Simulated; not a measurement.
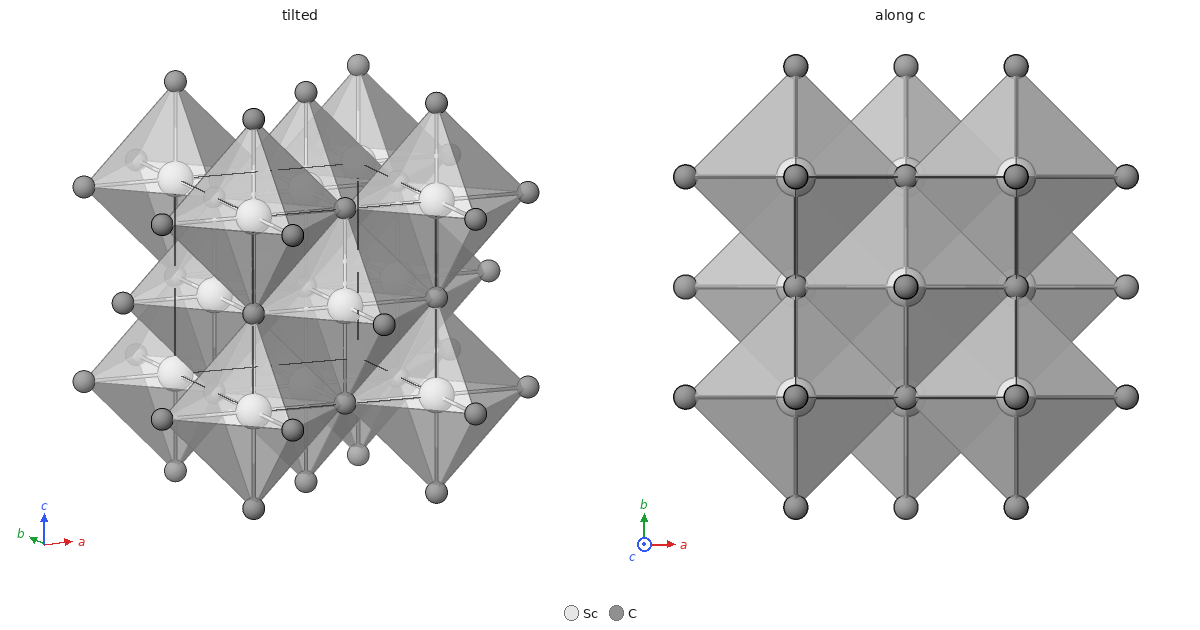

An orthographic polyhedral view of the structure, slightly off an axis and along the c axis. The conventional unit cell is outlined; an atom on or near a face, edge or corner is repeated at each equivalent position. Some atoms of the next cells are drawn as well.

The composition is ScC.

> Which known structure type is this?

Rock salt (NaCl type).

> Describe the coordination of C.

Six Sc in an octahedral arrangement.

> Name the polyhedra and say how they connect.

The polyhedra are ScC6 octahedra; they share corners and edges.

Source of the structure: a structure listed in the Materials Project, with elements exchanged, so it need not be a known form of the compound. The geometry comes from a coarse first relaxation with the program, DFT PBE, scalar-relativistic, plane waves, PAW.

Run time: the PBE cell relaxation behind this (2 atoms in its input) took 2.6 s of wall time on one thread of Intel Xeon Platinum 8559C (Emerald Rapids), with a peak memory of 0.35 GiB. The host was shared, so the time is rough. The program was a development build.
